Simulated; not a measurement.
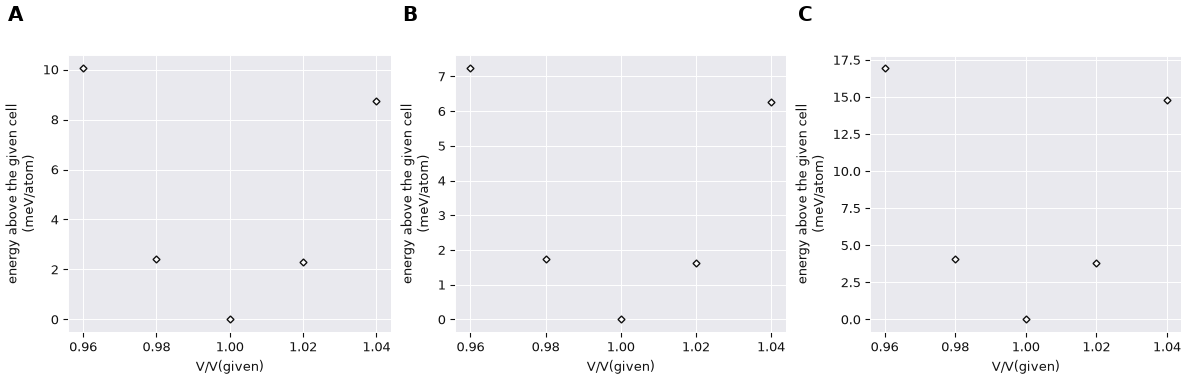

Each panel shows the energy above the given cell against V/V(given) for one of these solids: BaTe, Fm-3m (No. 225), 44.0 Å³/atom; Hf₂CN, R-3m (No. 166), 12.1 Å³/atom; ScAs, Fm-3m (No. 225), 20.5 Å³/atom.

Computed with an electronic-structure code: plane-wave density functional theory, PAW datasets, Gaussian smearing 0.05 eV: equation of state, the given zero-pressure cell scaled in volume with shape and atoms relaxed (as far as symmetry leaves them free). Level: r2SCAN, no spin polarisation. The state reached is without moments.

Q: Match the panels to the solids.

A: A is ScAs (energy above the given cell from 0.00 meV/atom to 10.07 meV/atom); B is BaTe (energy above the given cell from 0.00 meV/atom to 7.25 meV/atom); C is Hf₂CN (energy above the given cell from 0.00 meV/atom to 16.95 meV/atom).

For BaTe, limits of the calculation: no spin-orbit coupling, which matters for these elements.

For Hf₂CN, limits of the calculation: no spin-orbit coupling, which matters for these elements.

Wall times, where recorded: r2SCAN single point (10 runs, 2 atoms), 1 to 1.7 s each; r2SCAN fixed-volume relaxation (5 runs, 4 atoms), 19 to 29 s each. They ran on 4 threads of Arm Neoverse V1. This isn't a like-for-like benchmark. The hosts were shared with other jobs. The program was a development build.
